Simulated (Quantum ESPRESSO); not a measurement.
System: ZnSnAs₂ (space group I-42d).

Method: plane-wave DFT, no spin polarisation; energies at scaled volumes of the given cell, shape and fractions fixed, counted from the fit's minimum, third-order Birch-Murnaghan fit (Quantum ESPRESSO 7.5). All runs: no spin polarisation.

k mesh 3×3×3; occupations Fermi–Dirac; smearing width 0.05 eV; wave cutoff 925.2 eV; density cutoff 7401 eV.

Settings that differ: PBEsol: potentials GBRV-1.5-PBEsol; LDA: potentials GBRV-1.5-LDA.

Predict the energy against volume, with one curve for each functional. The cases: PBEsol; LDA.

The fitted equilibrium volumes, smallest first, are LDA 24.671, PBEsol 25.395 Å³/atom. The fitted bulk moduli, smallest first, are PBEsol 59.6, LDA 64.0 GPa.

PBEsol:
| volume (Å³/atom) | energy (meV/atom) |
| --- | --- |
| 23.54 | 28.67 |
| 24.04 | 14.75 |
| 24.54 | 5.71 |
| 25.04 | 0.98 |
| 25.54 | 0.15 |
| 26.04 | 2.89 |
| 26.54 | 8.96 |

LDA:
| volume (Å³/atom) | energy (meV/atom) |
| --- | --- |
| 23.54 | 11.23 |
| 24.04 | 3.42 |
| 24.54 | 0.14 |
| 25.04 | 1.04 |
| 25.54 | 5.79 |
| 26.04 | 13.92 |
| 26.54 | 25.17 |

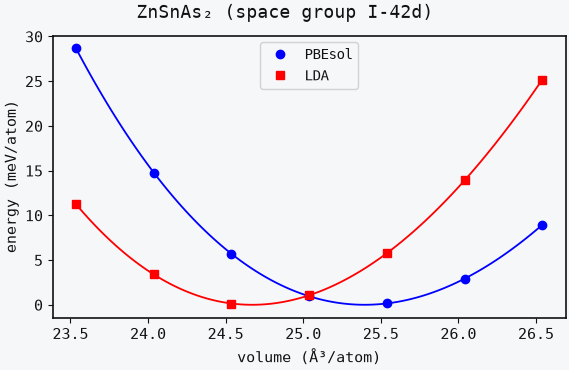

Note: coarse k mesh; the atomic fractions, and in a volume scan the shape, are frozen while scaling, which makes layered, chain and framework solids too stiff.

Wall times with 8 atoms in the input: PBEsol single point (7 runs), 93 s to 2.7 min each; LDA single point (7 runs), 2 to 3.3 min each; PBEsol equation of state, 14 min; LDA equation of state, 16 min. They ran on 2 MPI ranks of AMD EPYC 9R45 (Zen 5) or Intel Xeon 6975P-C (Granite Rapids). The times give a sense of scale, and aren't a controlled comparison. The hosts were shared with other jobs, which can slow a run.
